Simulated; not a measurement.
The structure in question:

```xyz
8
Lattice="5.8212 0.0000 0.0000 0.0000 6.0480 0.0000 0.0000 0.0000 6.2748" Properties=species:S:1:pos:R:3 pbc="T T T"
In    0.0000    0.0000    0.0000
As    1.4553    4.5360    1.5687
In    0.0000    3.0240    3.1374
As    1.4553    1.5120    4.7061
In    2.9106    0.0000    3.1374
As    4.3659    4.5360    4.7061
In    2.9106    3.0240    0.0000
As    4.3659    1.5120    1.5687
```

> Characterise the structure given above.

Its composition is InAs. Space group: F222 (No. 22). Lattice: face-centred orthorhombic. Atoms per cell: 8 (4 In, 4 As). Each In atom has four As in a tetrahedral arrangement at 2.62 Å around it. Each As atom has four In in a tetrahedral arrangement at 2.62 Å around it. The bonds build a three-dimensional framework.

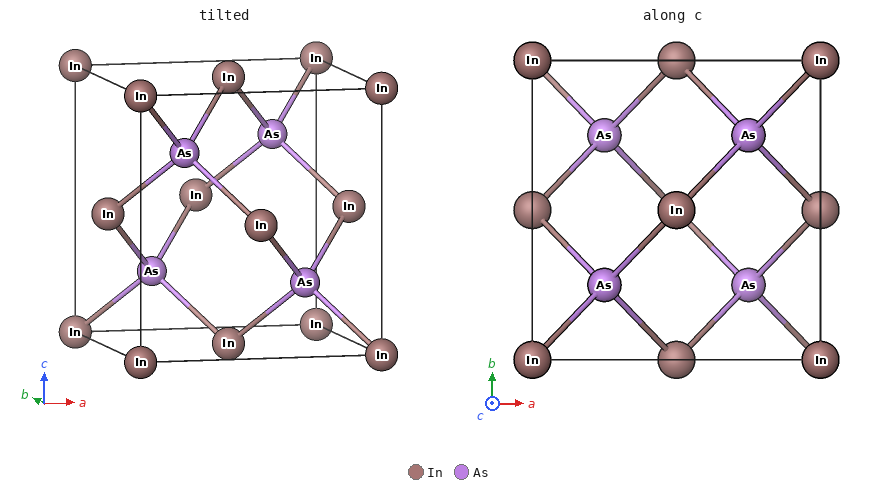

Ball-and-stick drawing of the structure, looking slightly off an axis and along the c axis. The conventional unit cell is outlined; an atom on or near a face, edge or corner is repeated at each equivalent position.

The cell started as a structure as deposited in the Crystallography Open Database. The cell was then strained or its atoms displaced on purpose. A calculation with the program used it as input.

The r2SCAN single point behind this (2 atoms in its input) took 59 s of wall time on one thread of Intel Xeon at 2.5 GHz (Skylake/Cascade Lake), with a peak memory of 0.64 GiB. Launch command: `dft run input.yaml --threads 1 --pin off --max-ram 2560MiB --backend cpu --events-out ev --progress --plain --runs-dir out`. The host was shared with other jobs. The program was a development build.
